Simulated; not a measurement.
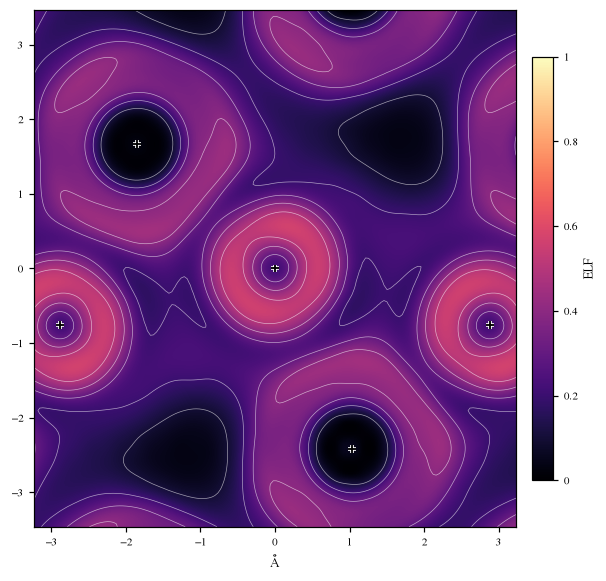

The electron localisation function on a plane through atoms (crosses mark nuclei in the plane).

Level of theory: DFT PBEsol, scalar-relativistic, plane waves, PAW.

Candidates:
A. Os, a = 2.70 Å, b = 2.70 Å, c = 4.27 Å, α = 90.00°, β = 90.00°, γ = 120.00°. Space group P6₃/mmc; changed on purpose from its base cell (volume × 0.97, shape and atoms relaxed); computed pressure about 14 GPa in this cell; computed without spin polarisation.
B. Al2Ru, a = 3.12 Å, b = 3.12 Å, c = 8.42 Å, α = 90.00°, β = 90.00°, γ = 90.00°. Space group I4/mmm; a cell that goes back to a database of computed crystals (as listed there, or changed since), not necessarily the ambient phase; computed without spin polarisation.
C. GePd, a = 5.76 Å, b = 3.53 Å, c = 6.22 Å, α = 90.00°, β = 90.00°, γ = 90.00°. Space group Pnma.

### Which system is this?

Candidate C: GePd on the (010) plane of the conventional cell, which holds Pd and Ge. Ge–Pd (2.49 Å): the ELF is about 0.35 at the midpoint: no localised pair shows between them. Ge–Pd (2.63 Å): the ELF is about 0.35 at the midpoint; no localised pair shows between them.

Timing: 3 timed runs behind this (inputs of 2 to 8 atoms) took 81 s to 4 min of wall time each, on 1 to 2 threads of Arm Neoverse N1 or Intel Xeon at 2.5 GHz (Skylake/Cascade Lake). The hosts were shared with other jobs. The program was a development build.
